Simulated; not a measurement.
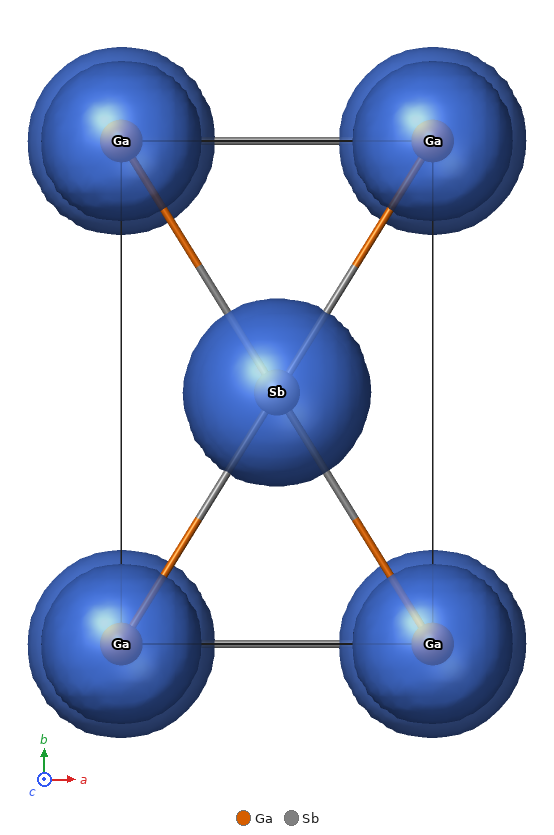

GaSb. Isosurface of the valence pseudo-density at 0.6 e/Å³ (blue), seen along the c axis. Sticks mark near contacts.

Space group Immm; a cell that goes back to a database of computed crystals (as listed there, or changed since), not necessarily the ambient phase.

All numbers below come from DFT PBE, scalar-relativistic, plane waves, PAW.

Core electrons are frozen (PAW), and the valence fields are smoothed inside the atomic spheres.

```yaml
crystal:
  lattice:
    - [3.21141, 0.00000, 0.00000]
    - [0.00000, 5.18926, 0.00000]
    - [0.00000, 0.00000, 5.76557]
  atoms:
    - { symbol: Ga, position: [0.00000, 0.00000, 0.00000] }
    - { symbol: Ga, position: [0.50000, 0.50000, 0.50000] }
    - { symbol: Sb, position: [0.00000, 0.00000, 0.50000] }
    - { symbol: Sb, position: [0.50000, 0.50000, 0.00000] }
```

Q: What does this surface tell about the bonding?

A: At this value the density breaks into separate islands; it holds about 70 % of the electrons treated as valence (semicore included). It bridges none of the near contacts. It is pinched off along the shortest Ga–Sb (2.88 Å), Sb–Sb (3.21 Å) and Ga–Sb (3.05 Å) contacts. On the grid the lowest density along these lines, outside the cores, is 0.27 e/Å³ (Ga–Sb, 2.88 Å), 0.21 e/Å³ (Sb–Sb, 3.21 Å) and 0.2 e/Å³ (Ga–Sb, 3.05 Å).

Q: Metal or insulator at this level of theory?

A: It is metallic or semimetallic at this level of theory: no gap opens.

The PBE single point behind this (2 atoms in its input) took 92 s on one thread of Arm Neoverse V2, with a peak memory of 1.2 GiB. Command: `dft run input.yaml --threads 1 --pin off --max-ram 2560MiB --backend cpu --events-out ev --progress --plain --runs-dir out`. The host was shared with other jobs. The program was a development build.
